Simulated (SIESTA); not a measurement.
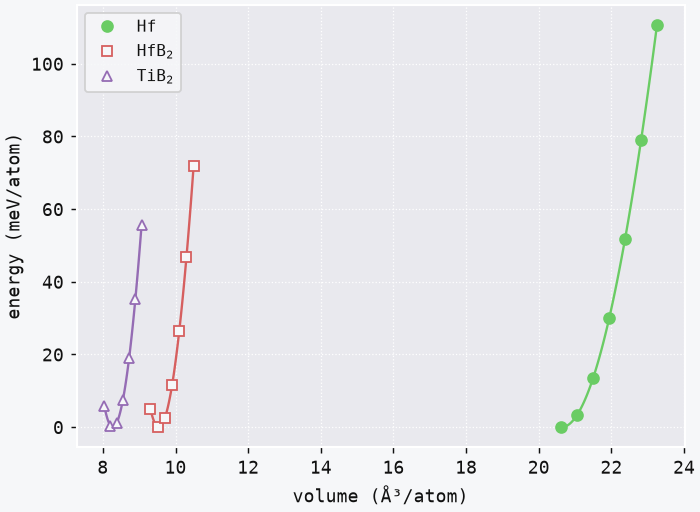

Plotted: energy against volume, with one curve for each compound, for Hf, HfB₂ and TiB₂ (all in space group P6/mmm (No. 191)).

Calculation (SIESTA 5.4.2): DFT in numerical atomic orbitals with pseudopotentials, no spin polarisation; energies at scaled volumes of the given cell, shape and fractions fixed, counted from the fit's minimum, third-order Birch-Murnaghan fit. Level: LDA.

- occupations: Fermi–Dirac
- smearing width: 0.05 eV
- potentials: PseudoDojo 0.4 standard, converted to PSML, two zetas on semicore shells

Settings that differ: Hf: k mesh 6×6×9; HfB2: k mesh 10×10×8; TiB2: k mesh 10×10×8.

> Order the curves by fitted equilibrium volume, smallest first.

TiB₂ 8.274, HfB₂ 9.539, Hf 20.628 Å³/atom.

> Order the curves by fitted bulk modulus, smallest first.

Hf 126.0, TiB₂ 270.8, HfB₂ 278.9 GPa.

Caveats: the fit and the printed pressures may not fully agree, or the minimum may lie near the end of the range (Hf); mulliken charges mean little with such far-reaching orbitals; short basis over semicore shells (Hf, HfB2); the atomic fractions, and in a volume scan the shape, are frozen while scaling, which makes layered, chain and framework solids too stiff.

Wall time of the runs with 3 atoms in the input, where recorded: LDA single point (6 runs), 1.8 to 2.5 min each; LDA equation of state (3 runs), 15 to 20 min each. They ran on one thread of various Arm Neoverse and Intel Xeon processors. Each time covers all that its run computed. The hosts were shared with other jobs, which can slow a run.
